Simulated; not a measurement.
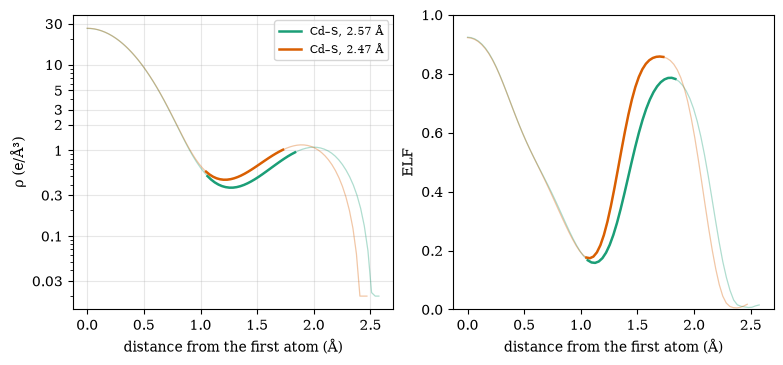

Cd$_{9}$S$_{8}$ (cell with a defect). Valence charge density (pseudo) and ELF along straight lines between neighbouring atoms. Thin, pale parts lie inside the atomic spheres.

The calculation used DFT PBEsol, scalar-relativistic, plane waves, PAW.

Core electrons are frozen (PAW), and the valence fields are smoothed inside the atomic spheres.

```
CELL_PARAMETERS angstrom
0.00000 5.82389 -5.82389
5.82389 5.82389 0.00000
5.82389 0.00000 -5.82389
ATOMIC_POSITIONS crystal
Cd 0.49062 0.48999 0.00955
Cd 0.49030 0.00884 0.00874
Cd 0.00914 0.48977 0.00894
Cd 0.99989 0.99911 0.99871
Cd 0.50012 0.50026 0.50028
Cd 0.49065 0.00975 0.48969
Cd 0.01005 0.49010 0.48977
Cd 0.00923 0.00913 0.48950
S 0.37701 0.37672 0.37654
S 0.37645 0.87050 0.37599
S 0.87039 0.37631 0.37613
S 0.87780 0.87739 0.36593
S 0.37638 0.37610 0.87051
S 0.36707 0.87719 0.87695
S 0.87774 0.36631 0.87708
S 0.87722 0.87681 0.87659
Cd 0.74990 0.74910 0.74870
```

**Compare the contacts.**

Cd–S (2.57 Å): ρ is about 0.37 e/Å³ halfway; the ELF peaks at about 0.80 in the valence shell of S, 0.8 Å from its nucleus, and drops to about 0.15 between the two atoms.
Cd–S (2.47 Å): ρ is about 0.46 e/Å³ halfway; the ELF peaks at about 0.85 in the valence shell of S, 0.8 Å from its nucleus, and is about 0.30 at the midpoint.

Cost: the PBEsol relaxation behind this (17 atoms in its input) took 21 s on 4 threads of Intel Xeon 6975P-C (Granite Rapids), with a peak memory of 1.4 GiB. Launch command: `dft run input.yaml --threads 4 --pin off --max-ram 8192MiB --backend cpu --events-out ev --progress --plain --runs-dir out`. The host was shared with other jobs. The program was a development build.
